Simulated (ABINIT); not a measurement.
# TaS2 (R3m) in ABINIT: convergence with pawecutdg

Aim: find how far pawecutdg must go before the results for TaS2 settle, at PBE. This setting moves, with any that are tied to it; all else stays.

All numbers are computed with ABINIT 10.8.3 (patched build); they aren't measurements. Logs are shortened: lines on timing, memory, paths and dates and some standing lists are left out, and cuts for length are marked. The log counts tension as positive stress, the text compression.

**1. The structure**

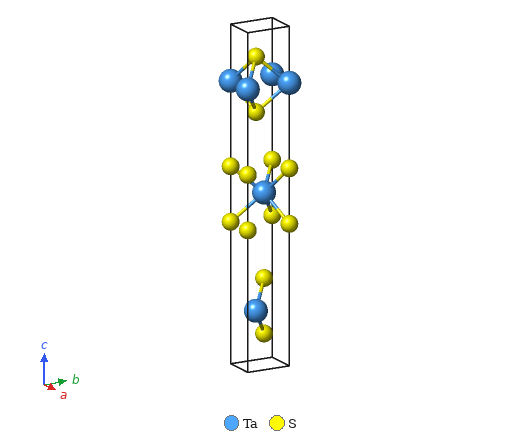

The structure, seen slightly off an axis (tantalum blue, sulfur yellow).

Measurements of this composition are mostly on another form, of space group No. 194.

**2. With pawecutdg 20.6**

The input, run.abi:

```
pp_dirpath "./"
pseudos "Ta.GGA_PBE-JTH.xml, S.GGA_PBE-JTH.xml"

acell 6.6152904436 6.6152904436 6.6152904436 Angstrom
rprim
     0.2522660237     0.1456458567     0.9566342758
    -0.2522660237     0.1456458567     0.9566342758
     0.0000000000    -0.2912917134     0.9566342758
ntypat 2
znucl 73 16
natom 3
typat 1 2 2
xred
     0.1667489900     0.1667489900     0.1667489900
     0.4184459300     0.4184459300     0.4184459300
     0.5818050800     0.5818050800     0.5818050800

ecut 20.0
pawecutdg 20.6
pawxcdev 0

kptopt 1
ngkpt 9 9 9
nshiftk 1
shiftk 0.0 0.0 0.0

ixc 11

nband 17
occopt 4
tsmear 0.05 eV

nstep 100
tolvrs 1.0e-9

iomode 3
prtwf 0
prtden 0
prteig 0
prtebands 0
enunit 1
```

Potentials or basis: JTH PAW PBE v2.0.

Command:

```sh
$ abinit run.abi > log 2>&1
```

It took 4.5 min on 1 thread of Intel Xeon at 2.60GHz (Ice Lake), shared host; peak memory 0.23 GiB.

Results (log left out):

```yaml
Free_energy: -2169.6926 eV
Pressure: 1.3 GPa
Largest_force: 0.184 eV/Å
Band_gap_on_the_k_mesh: none (metal or under the smearing width)
Valence_electrons_inside_the_program's_atomic_spheres: Ta 10.53; S 3.62, 3.63
```

**3. With pawecutdg 24**

Changes to run.abi since step 2:

```diff
@@ -18,3 +18,3 @@
 ecut 20.0
-pawecutdg 20.6
+pawecutdg 24.0
 pawxcdev 0
```

Potentials or basis: JTH PAW PBE v2.0.

Command:

```sh
$ abinit run.abi > log 2>&1
```

It took 4.5 min on 1 thread of Intel Xeon at 2.60GHz (Ice Lake), shared host; peak memory 0.25 GiB.

It converged, with:

```
Free energy                                           : -2169.6936 eV
Pressure                                              : 1.2 GPa
Largest force                                         : 0.177 eV/Å
Band gap on the k mesh                                : none (metal or under the smearing width)
Valence electrons inside the program's atomic spheres : Ta 10.54; S 3.61
```

**4. With pawecutdg 30**

Changes to run.abi since step 3:

```diff
@@ -18,3 +18,3 @@
 ecut 20.0
-pawecutdg 24.0
+pawecutdg 30.0
 pawxcdev 0
```

Command:

```sh
$ abinit run.abi > log 2>&1
```

Wall time 4.4 min (1 thread of Intel Xeon at 2.60GHz (Ice Lake), shared host); peak memory 0.26 GiB.

It converged, with:

```yaml
Free_energy: -2169.6905 eV
Pressure: 1.2 GPa
Largest_force: 0.202 eV/Å
Band_gap_on_the_k_mesh: none (metal or under the smearing width)
Valence_electrons_inside_the_program's_atomic_spheres: Ta 10.54; S 3.61
```

**5. With pawecutdg 36**

Changes to run.abi since step 4:

```diff
@@ -18,3 +18,3 @@
 ecut 20.0
-pawecutdg 30.0
+pawecutdg 36.0
 pawxcdev 0
```

Command:

```sh
$ abinit run.abi > log 2>&1
```

Wall time 4.5 min (1 thread of Intel Xeon at 2.60GHz (Ice Lake), shared host); peak memory 0.3 GiB.

It converged, with:

```
Free energy                                           : -2169.6912 eV
Pressure                                              : 1.2 GPa
Largest force                                         : 0.197 eV/Å
Band gap on the k mesh                                : none (metal or under the smearing width)
Valence electrons inside the program's atomic spheres : Ta 10.55; S 3.61
```

**6. With pawecutdg 44**

Changes to run.abi since step 5:

```diff
@@ -18,3 +18,3 @@
 ecut 20.0
-pawecutdg 36.0
+pawecutdg 44.0
 pawxcdev 0
```

Potentials or basis: JTH PAW PBE v2.0.

Command:

```sh
$ abinit run.abi > log 2>&1
```

Wall time 4.6 min (1 thread of Intel Xeon at 2.60GHz (Ice Lake), shared host); peak memory 0.34 GiB.

It converged, with:

| Item | Value |
| --- | --- |
| Free energy | -2169.6897 eV |
| Pressure | 1.2 GPa |
| Largest force | 0.192 eV/Å |
| Band gap on the k mesh | none (metal or under the smearing width) |
| Valence electrons inside the program's atomic spheres | Ta 10.55; S 3.61 |

**7. With pawecutdg 54**

Changes to run.abi since step 6:

```diff
@@ -18,3 +18,3 @@
 ecut 20.0
-pawecutdg 44.0
+pawecutdg 54.0
 pawxcdev 0
```

Command:

```sh
$ abinit run.abi > log 2>&1
```

It took 4.8 min on 1 thread of Intel Xeon at 2.60GHz (Ice Lake), shared host; peak memory 0.41 GiB.

The run converged. Its results:

```yaml
Free_energy: -2169.6893 eV
Pressure: 1.2 GPa
Largest_force: 0.191 eV/Å
Band_gap_on_the_k_mesh: none (metal or under the smearing width)
Valence_electrons_inside_the_program's_atomic_spheres: Ta 10.55; S 3.61
```

**8. With pawecutdg 66**

Changes to run.abi since step 7:

```diff
@@ -18,3 +18,3 @@
 ecut 20.0
-pawecutdg 54.0
+pawecutdg 66.0
 pawxcdev 0
```

Potentials or basis: JTH PAW PBE v2.0.

Command:

```sh
$ abinit run.abi > log 2>&1
```

run.abo:

```text
.Version 10.8.3 of ABINIT
 Symmetries : space group R3 m (#160); Bravais hR (rhombohedral)
================================================================================
 Values of the parameters that define the memory need of the present run
     intxc =       0    ionmov =       0      iscf =      17    lmnmax =      18
     lnmax =       6     mgfft =      54  mpssoang =       3    mqgrid =    3001
     natom =       3  nloc_mem =       2    nspden =       1   nspinor =       1
    nsppol =       1      nsym =       6    n1xccc =       1    ntypat =       2
    occopt =       4   xclevel =       2
       mpw =        1785          nfft =      157464          nkpt =          85
 PAW method is used; the additional fine FFT grid is defined by:
   mgfftf=        96    nfftf =    884736
================================================================================
================================================================================

--------------------------------------------------------------------------------
------------- Echo of variables that govern the present computation ------------
--------------------------------------------------------------------------------
 -outvars: echo values of preprocessed input variables --------
            acell      1.2501087182E+01  1.2501087182E+01  1.2501087182E+01 Bohr
              amu      1.80947900E+02  3.20660000E+01
             ecut      2.00000000E+01 Hartree
           enunit           1
                       outvar_i_n : Printing only first  50 k-points.
              ixc          11
                       outvar_i_n : Printing only first  50 k-points.
         kptrlatt        9    0    0      0    9    0      0    0    9
          kptrlen      5.67647920E+01
            natom           3
            nband          17
            ngfft          54      54      54
          ngfftdg          96      96      96
             nkpt          85
            nstep         100
             nsym           6
           ntypat           2
                       prtocc : prtvol=0, do not print more k-points.
           occopt           4
        pawecutdg      6.60000000E+01 Hartree
         pawxcdev           0
           prtden           0
        prtebands           0
           prteig           0
            prtwf           0
            rprim      2.5226602370E-01  1.4564585670E-01  9.5663427580E-01
                      -2.5226602370E-01  1.4564585670E-01  9.5663427580E-01
                       0.0000000000E+00 -2.9129171340E-01  9.5663427580E-01
          spgroup         160
           tolvrs      1.00000000E-09
           tsmear      1.83746611E-03 Hartree
            typat      1  2  2
           useylm           1
                       outvars : Printing only first  50 k-points.
           xangst      2.3609353868E-17 -1.2989732925E-17  3.1657697197E+00
                      -1.4069704307E-16 -1.6630708925E-17  7.9442967211E+00
                       2.2735011999E-17  3.1342417790E-16  1.1045709512E+01
            xcart      4.4615212820E-17 -2.4547037677E-17  5.9824377479E+00
                      -2.6587887812E-16 -3.1427485147E-17  1.5012545066E+01
                       4.2962946148E-17  5.9228585746E-16  2.0873365845E+01
             xred      1.6674899000E-01  1.6674899000E-01  1.6674899000E-01
                       4.1844593000E-01  4.1844593000E-01  4.1844593000E-01
                       5.8180508000E-01  5.8180508000E-01  5.8180508000E-01
            znucl       73.00000   16.00000

================================================================================

 chkinp: Checking input parameters for consistency.

================================================================================
== DATASET  1 ==================================================================

--- !DatasetInfo
[... 106 lines left out ...]
- [ -2.97387821E-19,  -1.90668179E-18,  -3.72634304E-03, ]
- [  2.33465715E-19,   1.13275723E-18,   3.64124493E-03, ]
force_length_stats: {min:   8.50981137E-05, max:   3.72634304E-03, mean:   2.48422869E-03, }
...

 Integrated electronic density in atomic spheres:
 ------------------------------------------------
 Atom  Sphere_radius  Integrated_density
    1        2.41973         10.54666066
    2        1.90380          3.61108302
    3        1.90380          3.61046084

================================================================================

 ----iterations are completed or convergence reached----

 Mean square residual over all n,k,spin=   35.605E-08; max=  25.337E-05
 reduced coordinates (array xred) for    3 atoms
       0.166748990000      0.166748990000      0.166748990000
       0.418445930000      0.418445930000      0.418445930000
       0.581805080000      0.581805080000      0.581805080000
 rms dE/dt=  3.5977E-02; max dE/dt=  4.4621E-02; dE/dt below (all hartree)
    1      -0.000959555246     -0.000959555246     -0.000959555246
    2       0.044621349396      0.044621349396      0.044621349396
    3      -0.043487402909     -0.043487402909     -0.043487402909

 cartesian coordinates (angstrom) at end:
    1      0.00000000000000    -0.00000000000000     3.16576971966250
    2     -0.00000000000000    -0.00000000000000     7.94429672113764
    3      0.00000000000000     0.00000000000000    11.04570951230240

 cartesian forces (hartree/bohr) at end:
    1      0.00000000000000     0.00000000000000     0.00008509811370
    2     -0.00000000000000    -0.00000000000000    -0.00372634304088
    3      0.00000000000000     0.00000000000000     0.00364124492719
 frms,max,avg= 1.7369046E-03 3.7263430E-03   0.000E+00  0.000E+00 -4.861E-06 h/b

 cartesian forces (eV/Angstrom) at end:
    1      0.00000000000000     0.00000000000000     0.00437592094757
    2     -0.00000000000000    -0.00000000000000    -0.19161626341809
    3      0.00000000000000     0.00000000000000     0.18724034247052
 frms,max,avg= 8.9315226E-02 1.9161626E-01   0.000E+00  0.000E+00 -2.500E-04 e/A
 length scales= 12.501087181739 12.501087181739 12.501087181739 bohr
              =  6.615290443600  6.615290443600  6.615290443600 angstroms
 Fermi (or HOMO) energy (eV) =   3.28693   Average Vxc (eV)= -10.24403
 Eigenvalues (   eV  ) for nkpt=  85  k points:
 kpt#   1, nband= 17, wtk=  0.00137, kpt=  0.0000  0.0000  0.0000 (reduced coord)
 -64.72069  -31.19541  -31.08832  -31.08832  -10.81605   -9.00673   -2.66095    0.84387
   0.84387    1.95977    1.95977    2.82001    4.08115    6.53995    6.53995    6.75418
   6.75418
 prteigrs : prtvol=0 or 1, do not print more k-points.

--- !EnergyTerms
iteration_state     : {dtset: 1, }
comment             : Components of total free energy in Hartree
kinetic             :  1.48678831437501E+01
hartree             :  2.33732651784212E+01
xc                  : -1.55624896092619E+01
Ewald energy        : -5.17892256994114E+01
psp_core            :  5.05939003670701E+00
local_psp           : -4.36848626162031E+01
PAW spherical_terms : -1.19985822969843E+01
internal            : -7.97346218629824E+01
'-kT*entropy'       :  1.15848608164446E-05
total_energy        : -7.97346102781216E+01
total_energy_eV     : -2.16968927745073E+03
...

--- !EnergyTermsDC
iteration_state     : {dtset: 1, }
comment             : '"Double-counting" decomposition of free energy'
band_energy         : -1.27874796117625E+01
Ewald energy        : -5.17892256994114E+01
psp_core            :  5.05939003670701E+00
xc_dc               : -2.73221143799032E+01
PAW spherical_terms :  7.10480888083663E+00
internal            : -7.97346207735334E+01
'-kT*entropy'       :  1.15848608164446E-05
total_energy_dc     : -7.97346091886726E+01
total_energy_dc_eV  : -2.16968924780532E+03
...

--- !EnergyTermsWithPAWCore
iteration_state     : {dtset: 1, }
comment             : 'Components of total free energy, including PAW core contributions'
Total energy        : -1.64034254203349E+04
Total energy DC     : -1.64034254192455E+04
Total energy (eV)   : -4.46359944869877E+05
Total energy DC (eV): -4.46359944840232E+05
...

 Cartesian components of stress tensor (hartree/bohr^3)
  sigma(1 1)= -2.05442117E-05  sigma(3 2)=  0.00000000E+00
  sigma(2 2)= -2.05442133E-05  sigma(3 1)=  0.00000000E+00
  sigma(3 3)= -8.16423672E-05  sigma(2 1)=  0.00000000E+00

-Cartesian components of stress tensor (GPa)         [Pressure=  1.2036E+00 GPa]
- sigma(1 1)= -6.04431577E-01  sigma(3 2)=  0.00000000E+00
- sigma(2 2)= -6.04431623E-01  sigma(3 1)=  0.00000000E+00
- sigma(3 3)= -2.40200137E+00  sigma(2 1)=  0.00000000E+00

== END DATASET(S) ==============================================================
================================================================================

 -outvars: echo values of variables after computation  --------
            acell      1.2501087182E+01  1.2501087182E+01  1.2501087182E+01 Bohr
           etotal     -7.9734609189E+01
            fcart      6.3922106402E-20  7.7392456307E-19  8.5098113696E-05
                      -2.9738782120E-19 -1.9066817912E-18 -3.7263430409E-03
                       2.3346571479E-19  1.1327572281E-18  3.6412449272E-03
            rprim      2.5226602370E-01  1.4564585670E-01  9.5663427580E-01
                      -2.5226602370E-01  1.4564585670E-01  9.5663427580E-01
                       0.0000000000E+00 -2.9129171340E-01  9.5663427580E-01
           strten     -2.0544211723E-05 -2.0544213307E-05 -8.1642367224E-05
                       0.0000000000E+00  0.0000000000E+00  0.0000000000E+00
           xangst      2.3609353868E-17 -1.2989732925E-17  3.1657697197E+00
                      -1.4069704307E-16 -1.6630708925E-17  7.9442967211E+00
                       2.2735011999E-17  3.1342417790E-16  1.1045709512E+01
             xred      1.6674899000E-01  1.6674899000E-01  1.6674899000E-01
                       4.1844593000E-01  4.1844593000E-01  4.1844593000E-01
                       5.8180508000E-01  5.8180508000E-01  5.8180508000E-01
 Calculation completed.
```

Run time: 4.7 min. Hardware: 1 thread of Intel Xeon at 2.60GHz (Ice Lake), shared host; peak memory 0.46 GiB.

Results:

- Free energy: -2169.6892 eV
- Pressure: 1.2 GPa
- Largest force: 0.192 eV/Å
- Band gap on the k mesh: none (metal or under the smearing width)
- Valence electrons inside the program's atomic spheres: Ta 10.55; S 3.61

**9. Summary**

```tsv
pawecutdg	energy less the tightest run (meV/atom)	pressure (GPa)	largest force (eV/Å)	SCF cycles	CPU time (s)	peak memory (GiB)
20.6	-1.13	1.32	0.184	15	270	0.23
24	-1.46	1.17	0.177	15	270	0.25
30	-0.43	1.23	0.202	15	270	0.26
36	-0.64	1.22	0.197	15	270	0.3
44	-0.14	1.18	0.192	15	280	0.34
54	-0.01	1.19	0.191	16	290	0.41
66	0.00	1.20	0.192	16	280	0.46
```

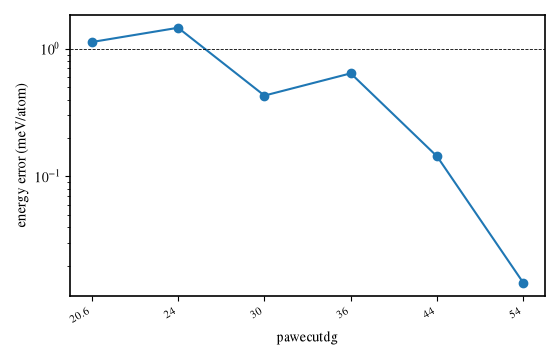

Size of the energy error against the tightest run, which is left out; errors under 0.01 meV/atom are drawn at 0.01, and the dashed line marks 1 meV/atom.

Against the tightest run, the energy stays within 1 meV/atom from 30 on; the pressure stays within 0.1 GPa from 24 on; the largest force stays within 0.005 eV/Å from 44 on. The tightest run that finished is the yardstick and may itself not be fully converged.

Caveats: an odd number of electrons without spin polarisation forces a metal; a magnetic or distorted state may lie lower.
